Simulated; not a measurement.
**Run report: Co, geometry relaxation (part 3 of 4)**

Continued. System: Co (6 atoms in the cell). Method: DFT PBE, scalar-relativistic, plane waves, PAW, spin-polarised; cutoff 420 eV, 1×1×8 k-mesh, Gaussian smearing of 0.05 eV, collinear spins. The structure derives from an entry of the Crystallography Open Database. It belongs to a series of runs on one base structure; here: wire along [0 0 1], 6 atoms a period.

Geometry of the input (Å; fractional positions):
```
12.7000  0.0000  0.0000
0.0000  12.9000  0.0000
0.0000  0.0000  4.0331
Co 0.4509  0.3605  0.2500
Co 0.3527  0.5279  0.2500
Co 0.5491  0.5279  0.2500
Co 0.4509  0.4721  0.7500
Co 0.6473  0.4721  0.7500
Co 0.5491  0.6395  0.7500
```

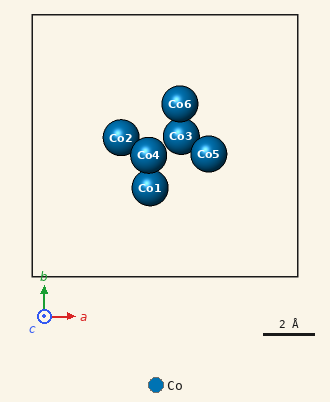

Figure 1. The geometry at step 6 of the log (spheres-only view of the cell of the calculation, with the vacuum cut short, along the c axis; atoms are numbered from 1 in the order of the input).

Output, continued:
```
Crystal: 6 atoms, lattice volume = 628.378 Å³
Basis set: ecut = 420 eV, 12321 PW (Γ), exchange–correlation on 180×180×54 points (8 copies of the dense FFT grid, shifted against one another)
preconditioner: auto → LDOS  [metal: Δε(μ)=0.042 eV  Ē_g=4.746 eV  σ=0.050 eV  W_gap=0.43  n_scr=94 (ndim 8)  ℏωp=10.9 eV  f_vac=0.776  D(μ)=3.80/eV (n_scr^D=12)]
spin=Collinear: LDOS preconditioning applied to the charge; magnetization (m = ρ↑ − ρ↓) channel mixes plain (no charge-response kernel on spin).
preconditioner: auto → Resta (q_TF=auto, 2.015 Å⁻¹)  ε∞=6.2  [insulator: Δε(μ)=0.057 eV  Ē_g=4.755 eV  σ=0.050 eV  W_gap=0.56  n_scr=94 (ndim 8)  ℏωp=10.9 eV  f_vac=0.777  D(μ)=3.37/eV (n_scr^D=10)  ε∞_Penn≈6.2  vacuum switching on, ρ_ref=1.6e-3 e/Å³]
spin=Collinear: Resta preconditioning applied to the charge; magnetization (m = ρ↑ − ρ↓) channel mixes plain (no charge-response kernel on spin).
SCF 4 converged in 12 iterations: F = -30746.583916 eV  dr2 = 1.97e-7
relax step   4: F+E_penalty+E_count = -30746.58391626 eV  Δ(F+E_penalty+E_count) = -1.190e-1 eV  max|allowed force component| = 1.820e-1 eV/Å  Δτ_max = 0.0647 Å  P = -0.175 GPa  Ω = 628.378 Å³  energy of the carried Pulay correction = +3.798e-3 eV  fix = [a, b, alpha, beta, gamma]  reactions: a -0.096, b -0.171 GPa; gamma -0.059 GPa/rad  (12 SCF iters, dr2 threshold 6.00e-7 eV, accepted)
Crystal: 6 atoms, lattice volume = 625.183 Å³
Basis set: ecut = 420 eV, 12273 PW (Γ), exchange–correlation on 180×180×54 points (8 copies of the dense FFT grid, shifted against one another)
preconditioner: auto → Resta (q_TF=auto, 2.017 Å⁻¹)  ε∞=6.2  [insulator: Δε(μ)=0.068 eV  Ē_g=4.765 eV  σ=0.050 eV  W_gap=0.63  n_scr=94 (ndim 8)  ℏωp=10.9 eV  f_vac=0.778  D(μ)=3.27/eV (n_scr^D=8)  ε∞_Penn≈6.2  vacuum switching on, ρ_ref=1.6e-3 e/Å³]
spin=Collinear: Resta preconditioning applied to the charge; magnetization (m = ρ↑ − ρ↓) channel mixes plain (no charge-response kernel on spin).
SCF 5 converged in 11 iterations: F = -30746.589747 eV  dr2 = 2.22e-8
relax step   5: F+E_penalty+E_count = -30746.58974745 eV  Δ(F+E_penalty+E_count) = -5.831e-3 eV  max|allowed force component| = 1.673e-2 eV/Å  Δτ_max = 0.0093 Å  P = +0.003 GPa  Ω = 625.183 Å³  energy of the carried Pulay correction = +4.184e-3 eV  fix = [a, b, alpha, beta, gamma]  reactions: a +0.012, b +0.004 GPa; gamma -0.009 GPa/rad  (11 SCF iters, dr2 threshold 6.00e-7 eV, accepted)
Initial wavefunctions: pseudopotential atomic-orbital guess (no wavefunctions were taken with the density)
iter 1 solved again at ethr=6.02e-6 eV; its pass at ethr=3.10e-3 eV (dr2=6.14e-3 eV) is discarded
SCF iter   1: F=—  HF=-30746.586285 eV  |F-HF|=—  |Δ(HF+E_count)|=         —  Δρ=6.44e-5 (↑4.71e-5 ↓6.44e-5)  dr2=8.37e-6  dr2_m=1.30e-6  M=11.270 μB ∫|m|=12.257 μB  β_m=0.65  ethr=6.02e-6  ⟨swp⟩=3.3  Hψ=4790  notcnv=0
eigensolver tolerance schedule: the retry pair's looser diagonalisation over-reported the residual by 731.91 of it (diagonalisation noise at an unbounded share of the residual, at the tolerance the schedule requests for it); recorded, not acted on — ethr = c·dr2/N_el stays at c = 1.0e-1
preconditioner: auto → Resta (q_TF=auto, 2.017 Å⁻¹)  ε∞=6.2  [insulator: Δε(μ)=0.076 eV  Ē_g=4.770 eV  σ=0.050 eV  W_gap=0.69  n_scr=94 (ndim 8)  ℏωp=10.9 eV  f_vac=0.778  D(μ)=2.83/eV (n_scr^D=8)  ε∞_Penn≈6.2  vacuum switching on, ρ_ref=1.7e-3 e/Å³]
spin=Collinear: Resta preconditioning applied to the charge; magnetization (m = ρ↑ − ρ↓) channel mixes plain (no charge-response kernel on spin).
SCF iter   2: F=—  HF=-30746.585988 eV  |F-HF|=—  |Δ(HF+E_count)|=   2.97e-4  Δρ=2.03e-5 (↑1.53e-5 ↓2.03e-5)  dr2=2.67e-6  dr2_m=1.23e-7  M=11.270 μB ∫|m|=12.257 μB  β_m=0.62  ethr=8.21e-9  ⟨swp⟩=2.7  Hψ=1458  notcnv=0
SCF iter   3: F=—  HF=-30746.585988 eV  |F-HF|=—  |Δ(HF+E_count)|=   1.82e-7  Δρ=1.72e-5 (↑1.72e-5 ↓1.62e-5)  dr2=2.65e-6  dr2_m=1.68e-8  M=11.270 μB ∫|m|=12.257 μB  β_m=0.50  ethr=2.62e-9  ⟨swp⟩=2.3  Hψ=1201  notcnv=0
SCF iter   4: F=—  HF=-30746.585988 eV  |F-HF|=—  |Δ(HF+E_count)|=   2.59e-7  Δρ=4.59e-6 (↑1.39e-6 ↓4.59e-6)  dr2=1.25e-7  dr2_m=1.80e-8  M=11.270 μB ∫|m|=12.257 μB  β_m=0.75  ethr=2.59e-9  ⟨swp⟩=2.0  Hψ=943  notcnv=0
SCF iter   5: F=—  HF=-30746.585988 eV  |F-HF|=—  |Δ(HF+E_count)|=   2.58e-7  Δρ=2.15e-6 (↑1.02e-6 ↓2.15e-6)  dr2=3.32e-8  dr2_m=9.97e-9  M=11.270 μB ∫|m|=12.256 μB  β_m=0.87  ethr=1.22e-10  ⟨swp⟩=2.1  Hψ=1194  notcnv=0
SCF iter   6: F=—  HF=-30746.585988 eV  |F-HF|=—  |Δ(HF+E_count)|=   5.39e-8  Δρ=1.65e-6 (↑9.82e-7 ↓1.65e-6)  dr2=1.91e-8  dr2_m=3.89e-9  M=11.270 μB ∫|m|=12.256 μB  β_m=0.87  ethr=3.25e-11  ⟨swp⟩=2.2  Hψ=1092  notcnv=0
SCF iter   7: F=—  HF=-30746.585988 eV  |F-HF|=—  |Δ(HF+E_count)|=   7.79e-9  Δρ=1.52e-6 (↑1.52e-6 ↓1.20e-6)  dr2=1.70e-8  dr2_m=3.34e-9  M=11.270 μB ∫|m|=12.256 μB  β_m=0.70  ethr=1.87e-11  ⟨swp⟩=2.3  Hψ=1186  notcnv=0
SCF iter   8: F=—  HF=-30746.585988 eV  |F-HF|=—  |Δ(HF+E_count)|=   1.66e-9  Δρ=6.21e-7 (↑1.93e-7 ↓6.21e-7)  dr2=1.30e-9  dr2_m=3.05e-10  M=11.270 μB ∫|m|=12.256 μB  β_m=0.85  ethr=1.66e-11  ⟨swp⟩=2.0  Hψ=1167  notcnv=0
SCF iter   9: F=—  HF=-30746.585988 eV  |F-HF|=—  |Δ(HF+E_count)|=   2.31e-9  Δρ=1.30e-7 (↑6.93e-8 ↓1.30e-7)  dr2=9.88e-11  dr2_m=2.01e-11  M=11.270 μB ∫|m|=12.256 μB  β_m=0.92  ethr=1.28e-12  ⟨swp⟩=3.2  Hψ=1269  notcnv=0
SCF iter  10: F=—  HF=-30746.585988 eV  |F-HF|=—  |Δ(HF+E_count)|=  2.07e-10  Δρ=2.97e-8 (↑2.97e-8 ↓1.98e-8)  dr2=8.80e-12  dr2_m=7.11e-13  M=11.270 μB ∫|m|=12.256 μB  β_m=0.94  ethr=1.00e-12  ⟨swp⟩=2.5  Hψ=956  notcnv=0
SCF iter  11: F=—  HF=-30746.585988 eV  |F-HF|=—  |Δ(HF+E_count)|=  9.09e-11  Δρ=3.70e-8 (↑3.70e-8 ↓2.44e-8)  dr2=1.23e-11  dr2_m=4.21e-13  M=11.270 μB ∫|m|=12.256 μB  β_m=0.71  ethr=1.00e-12  ⟨swp⟩=2.0  Hψ=816  notcnv=0
SCF iter  12: F=-30746.585988 eV  HF=-30746.585988 eV  |F-HF|=1.82e-11  |Δ(HF+E_count)|=  7.28e-12  Δρ=3.72e-8 (↑4.14e-9 ↓3.72e-8)  dr2=9.93e-12  dr2_m=1.64e-12  M=11.270 μB ∫|m|=12.256 μB  ethr=1.00e-12  ⟨swp⟩=9.5  Hψ=3089  notcnv=0
SCF 6 converged in 12 iterations: F = -30746.585988 eV  dr2 = 9.93e-12
  greatest PAW one-centre occupation: 1.002 electrons in one spin orbital (limit 2), on the Co atom at site 4 (counted from 0), in its partial waves of l = 1
relax step   6: F+E_penalty+E_count = -30746.58598783 eV  Δ(F+E_penalty+E_count) = +3.760e-3 eV  max|allowed force component| = 1.654e-2 eV/Å  Δτ_max = 0.0000 Å  P = +0.003 GPa  Ω = 625.183 Å³  fix = [a, b, alpha, beta, gamma]  reactions: a +0.012, b +0.005 GPa; gamma -0.009 GPa/rad  stress off target by 8.63e-3 GPa on what of the cell is left free  SCF on the basis re-selected at this cell (its energy is not comparable with the rows above)  (12 SCF iters)
basis re-selected at this cell: Δ(F+E_penalty+E_count) = +3.760e-3 eV, ΔP = -0.000 GPa vs the last step (what re-selecting the basis moved, of the pressure what is left beyond the Pulay correction that the steps carried, after the strain that the cell walked since its last selection, with what the two solves' SCF thresholds leave and, on support functions, any second-order correction that the steps lacked; it is no measure of the basis error at this ecutwfc). This SCF's stress stands 8.63e-3 GPa from its target on what of the cell is left free (relax.cell.stress_tol is 3.00e-2 GPa) and its largest allowed force component is 1.65e-2 eV/Å (relax.f_tol is 2.00e-2 eV/Å): within both
WARN: The output density's exchange-correlation potential varies sharply where the density is thin. Do not read a vacuum level from v_tot or v_xc, or from such a field of the output density. On a cell that repeats whose density bears no net charge and no dipole along the vacuum's axis use v_es (v_loc + v_h of the components); under efield.dipole_correction with no amplitude use v_es + v_field, which holds any external_charges[].barrier, or the levels of the report's work_function block, which leave it out; under a non-zero efield.amplitude the vacuum is tilted and has no level; on a cell that repeats and bears such a dipole with no correction it is tilted too, and efield.dipole_correction with no amplitude gives each side of its ramp a level where efield: is served; in a cell that repeats whose density bears a net charge (total_charge, or a fill off its count) it is curved and has none; of a slab under crystal.periodic whose density bears no net charge use v_es, which has a level on each side, short of where the two are joined; of another it falls or rises all the way out and has none; of a slab beside external_charges read slab_vacuum_level instead, which it has where they leave it neutral. The grid or the basis barely resolves most such structure, and the values can differ between equally converged runs; as a rule a tighter scf.convergence.dr2_threshold does not remove it. Where the density itself ripples (under the LDA too) a higher basis.ecutwfc lessens it. The files hold the spikes' plane waves up to the density's cutoff. Files: v_tot_of_output_density and the like, and their columns of v_z.tsv (output.write_potential); v_xc_of_output_density and the like, and their columns of v_comp_z.tsv (output.write_potential_components). Measured: with its Gaussian average of σ = 0.25 Å subtracted twice, the exchange-correlation potential is over 0.1 eV at 11860 of the grid points where the equally averaged density (valence and model cores) is under 1e-3 e/Å³, and 3.42 eV at the most among them, at an averaged density of 7.4e-6 e/Å³. The input density's (outcome.potential() and, of a run that writes arrays, v_tot and v_xc) is over 0.1 eV, so measured, at 11854 points of its own thin density, 3.43 eV at the most. See output.write_potential in the manual, Limitations
SCF converged after 12 iterations
Magnetization: 11.2698 μB (56.6349 up, 45.3651 down)
Absolute magnetization: 12.2614 μB (∫|ρ↑−ρ↓|, with the PAW one-centre terms)
Spin contamination: 0.2496 ħ² per cell (⟨S²⟩ above its minimum at these occupations)
Per-site moments (μB) at R_I (Å): [(1.9832561428558444, 0.9380409307854003), (1.9838464029817466, 0.9380409307854003), (1.5985439262023529, 0.9479166322876322), (1.5985439262023522, 0.9479166322876317), (1.9838464029817457, 0.9380409307854004), (1.9832561428558433, 0.9380409307854004)]
Free energy (F): -30746.585988 eV
Harris-Foulkes:  -30746.585988 eV  (|F-HF|=1.82e-11)
Internal energy: -30746.582468 eV  (E = F + TS)
E sigma→0 (E₀):  -30746.584228 eV
Entropy (-TS):   -0.003520 eV (-0.587 meV/atom)
Fermi energy:    -1.355695 eV
--- Per-component energies (eV) ---
  E_band       = -3506.009923
  E_kinetic    = 2714.131334
  E_local      = -78254.007322  (includes V_loc(G=0)·N_el)
  E_nonlocal   = 2761.281064
  E_hartree    = 36732.003096
  E_xc         = -939.169946
  E_vxc        = -1210.480655  (∫ρ·V_xc dr)
  E_paw        = -9118.581081  (= ΣΔE_a)
  E_vpaw       = -2980.941056  (= ΣTr[D̂ρ^β])
  E_aug_tail   = 0.000449  (compensation charges beyond the density's cutoff)
  E_ewald      = 15357.759937
  E_smearing   = -0.003520  (= −TS)
  E_closure    = 0.000000  (closes the sum)
  Σ components = -30746.585988   (vs F -30746.585988, Δ=0.00e0)
--- Forces (eV/Å), atoms counted from 1 ---
  atom   1  Co    -0.00743915    -0.00162559     0.00000000
  atom   2  Co    -0.00169958    -0.00626869     0.00000000
  atom   3  Co     0.01653793     0.00782116     0.00000000
  atom   4  Co    -0.01653793    -0.00782116     0.00000000
  atom   5  Co     0.00169958     0.00626869     0.00000000
  atom   6  Co     0.00743915     0.00162559     0.00000000
  max |Σ_I F_I| component: 1.08e-18 eV/Å
--- Stress (GPa, compression-positive) ---
        0.011643       0.008916       0.000000
        0.008916       0.004546       0.000000
        0.000000       0.000000      -0.008628
  P = ⅓ Tr σ = 0.0025 GPa (0.025 kbar)
--- Band table (eV; the first three rows and the last of 10) ---
  k-point 0 ↑: bands = ["-97.6216", "-97.6132", "-97.5834", "-97.5831", "-97.3947", "-97.3756", "-61.1785", "-61.1639", "-61.1249", "-61.0233", "-60.9962", "-60.9813", "-60.8376", "-60.8376", "-60.8358", "-60.7991", "-60.7522", "-60.7456", "-60.7353", "-60.7004", "-60.6609", "-60.6069", "-60.3893", "-60.3833", "-8.1169", "-6.6118", "-5.4924", "-5.4552", "-5.3376", "-5.1967", "-5.1404", "-5.0300", "-4.8052", "-4.7655", "-4.6490", "-4.4322", "-4.3916", "-4.1889", "-3.9862", "-3.8717", "-3.7189", "-3.6468", "-3.6160", "-3.4952", "-3.3846", "-3.3516", "-3.3201", "-3.2546", "-3.0582", "-2.8331", "-2.7199", "-2.6946", "-2.5867", "-2.5703", "-2.5662", "-2.3827", "-2.3069", "-0.6017", "-0.5390", "0.4586", "1.7478", "2.0875", "2.3688", "2.6568", "2.7014", "2.7945", "2.8048", "3.5157"]
  k-point 1 ↑: bands = ["-97.6205", "-97.6127", "-97.5834", "-97.5831", "-97.3948", "-97.3771", "-61.2004", "-61.1766", "-61.0895", "-61.0072", "-60.9951", "-60.9811", "-60.8421", "-60.8402", "-60.8336", "-60.8016", "-60.7516", "-60.7461", "-60.7457", "-60.7137", "-60.6575", "-60.6050", "-60.3854", "-60.3799", "-7.9768", "-6.5463", "-5.6070", "-5.4115", "-5.3951", "-5.2456", "-5.0319", "-5.0007", "-4.8428", "-4.7474", "-4.5959", "-4.5903", "-4.2044", "-4.0312", "-3.9647", "-3.9238", "-3.8442", "-3.6777", "-3.6418", "-3.4933", "-3.3564", "-3.3494", "-3.2763", "-3.2466", "-2.9148", "-2.7755", "-2.7098", "-2.6950", "-2.6510", "-2.5179", "-2.5086", "-2.4602", "-2.2240", "-0.4324", "-0.4176", "0.6221", "1.6270", "1.8793", "2.2215", "2.5219", "2.8523", "2.9502", "2.9518", "3.6723"]
  k-point 2 ↑: bands = ["-97.6176", "-97.6118", "-97.5833", "-97.5831", "-97.3947", "-97.3811", "-61.2247", "-61.2014", "-61.0263", "-60.9922", "-60.9808", "-60.9712", "-60.8526", "-60.8508", "-60.8235", "-60.8131", "-60.7687", "-60.7507", "-60.7502", "-60.7460", "-60.6486", "-60.6039", "-60.3764", "-60.3721", "-7.5863", "-6.3683", "-5.7815", "-5.4549", "-5.4134", "-5.2020", "-5.0922", "-5.0709", "-4.7778", "-4.7605", "-4.6369", "-4.3284", "-4.1895", "-4.0480", "-3.9254", "-3.8213", "-3.7775", "-3.7687", "-3.6354", "-3.4644", "-3.3347", "-3.3320", "-3.2372", "-3.1637", "-2.8784", "-2.8748", "-2.7878", "-2.6271", "-2.5689", "-2.5072", "-2.3004", "-2.2334", "-1.9931", "-0.0521", "-0.0515", "0.0591", "1.1041", "2.1417", "2.5644", "2.6655", "2.9842", "3.2926", "3.3633", "3.4142"]
  k-point 4 ↓: bands = ["-95.4328", "-95.4328", "-95.2461", "-95.2461", "-95.2173", "-95.2173", "-59.0530", "-59.0530", "-58.7423", "-58.7423", "-58.7369", "-58.7369", "-58.6972", "-58.6972", "-58.6089", "-58.6089", "-58.5537", "-58.5537", "-58.4798", "-58.4798", "-58.4685", "-58.4685", "-58.4332", "-58.4332", "-5.8331", "-5.8331", "-4.6315", "-4.6315", "-4.1327", "-4.1327", "-3.4958", "-3.4958", "-3.2297", "-3.2297", "-2.7105", "-2.7105", "-2.5218", "-2.5218", "-2.4153", "-2.4153", "-1.7555", "-1.7555", "-1.6301", "-1.6301", "-1.5364", "-1.5364", "-1.1445", "-1.1445", "-1.1358", "-1.1358", "-0.9270", "-0.9270", "-0.5711", "-0.5711", "-0.4405", "-0.4405", "0.4549", "0.4549", "0.9741", "0.9741", "2.1935", "2.1935", "2.3841", "2.3841", "3.2064", "3.2064", "4.6957", "4.6957"]
--- Relaxed structure (5 steps of the walk, 5 accepted, 1 SCFs on fresh bases) ---
  F+E_penalty+E_count = -30746.58598783 eV   max|allowed force component| = 1.654e-2 eV/Å   (the final SCF, on the basis selected at the relaxed cell)
  cell:  # Å, volume = 625.1835 Å³
    - [12.7, -3.912383662836441e-112, 0.0]
    - [-3.973996003983472e-112, 12.9, 0.0]
    - [0.0, 0.0, 3.816049903289358]
  atoms:
    - { symbol: Co, position: [0.45385040453736375, 0.37211538194469435, 0.24999999999999997] }
    - { symbol: Co, position: [0.3644221620860497, 0.5248373999150789, 0.24999999999999997] }
    - { symbol: Co, position: [0.5505606928173358, 0.528701814219094, 0.24999999999999997] }
    - { symbol: Co, position: [0.4494393071826643, 0.47129818578090593, 0.75] }
    - { symbol: Co, position: [0.6355778379139504, 0.47516260008492106, 0.75] }
    - { symbol: Co, position: [0.5461495954626364, 0.6278846180553057, 0.75] }
--- Löwdin populations: 6 sites ---
  site symbol       q [e]    m [muB]
     0     Co     16.7916     2.1051
     1     Co     16.7906     2.1057
     2     Co     16.8524     1.6091
     3     Co     16.8524     1.6091
     4     Co     16.7906     2.1057
     5     Co     16.7916     2.1051
  spilling = 0.011085 (of n_electrons = 102.000000)
```

File populations.tsv:
```
# site	symbol	l	j	q_up	q_dn
# orbitals = lowdin
# n_electrons = 102.000000
# spilling = 0.011085
0	Co	0_3S	-	0.997272	0.997239
0	Co	0_4S	-	0.532620	0.479764
0	Co	1_3P	-	2.998251	2.997237
0	Co	2_3D	-	4.920204	2.869005
1	Co	0_3S	-	0.997277	0.997244
1	Co	0_4S	-	0.532292	0.479428
1	Co	1_3P	-	2.998253	2.997240
1	Co	2_3D	-	4.920332	2.868571
2	Co	0_3S	-	0.993392	0.993451
2	Co	0_4S	-	0.454122	0.513655
2	Co	1_3P	-	2.999146	2.998449
2	Co	2_3D	-	4.784108	3.116107
3	Co	0_3S	-	0.993392	0.993451
3	Co	0_4S	-	0.454122	0.513655
3	Co	1_3P	-	2.999146	2.998449
3	Co	2_3D	-	4.784108	3.116107
4	Co	0_3S	-	0.997277	0.997244
4	Co	0_4S	-	0.532292	0.479428
4	Co	1_3P	-	2.998253	2.997240
4	Co	2_3D	-	4.920332	2.868571
5	Co	0_3S	-	0.997272	0.997239
5	Co	0_4S	-	0.532620	0.479764
5	Co	1_3P	-	2.998251	2.997237
5	Co	2_3D	-	4.920204	2.869005
```

Trajectory as extended XYZ (Å, eV, eV/Å), 6 frames, from step=1 to step=6:
```
6
Lattice="12.7000 0.0000 0.0000 0.0000 12.9000 0.0000 0.0000 0.0000 4.0331" Properties=species:S:1:pos:R:3:forces:R:3 step=1 energy=-30745.59710 pressure_GPa=-2.02
Co    5.7266    4.6503    1.0083    0.0404   1.9181   0.0000
Co    4.4797    6.8099    1.0083    1.6876  -0.9064   0.0000
Co    6.9734    6.8099    1.0083   -0.4141  -0.1858   0.0000
Co    5.7266    6.0901    3.0248    0.4141   0.1858   0.0000
Co    8.2203    6.0901    3.0248   -1.6876   0.9064   0.0000
Co    6.9734    8.2497    3.0248   -0.0404  -1.9181   0.0000
6
Lattice="12.7000 0.0000 0.0000 0.0000 12.9000 0.0000 0.0000 0.0000 3.9371" Properties=species:S:1:pos:R:3:forces:R:3 step=2 energy=-30746.35971 pressure_GPa=-1.03
Co    5.7769    4.7444    0.9843   -0.1284   1.0585   0.0000
Co    4.5874    6.8083    0.9843    0.8535  -0.6387   0.0000
Co    6.9745    6.8138    0.9843   -0.0353  -0.0136   0.0000
Co    5.7255    6.0862    2.9528    0.0353   0.0136   0.0000
Co    8.1126    6.0917    2.9528   -0.8535   0.6387   0.0000
Co    6.9231    8.1556    2.9528    0.1284  -1.0585   0.0000
```

Cost: the PBE cell relaxation behind this (6 atoms in its input) took 2 min of wall time on 4 threads of Intel Xeon Platinum 8259CL (Skylake/Cascade Lake), with a peak memory of 1.5 GiB. The command was `dft run input.yaml --threads 4 --pin off --max-ram 9216MiB --backend cpu --events-out ev --progress --plain --runs-dir out`. The host was shared, so the time is rough. The program was a development build.
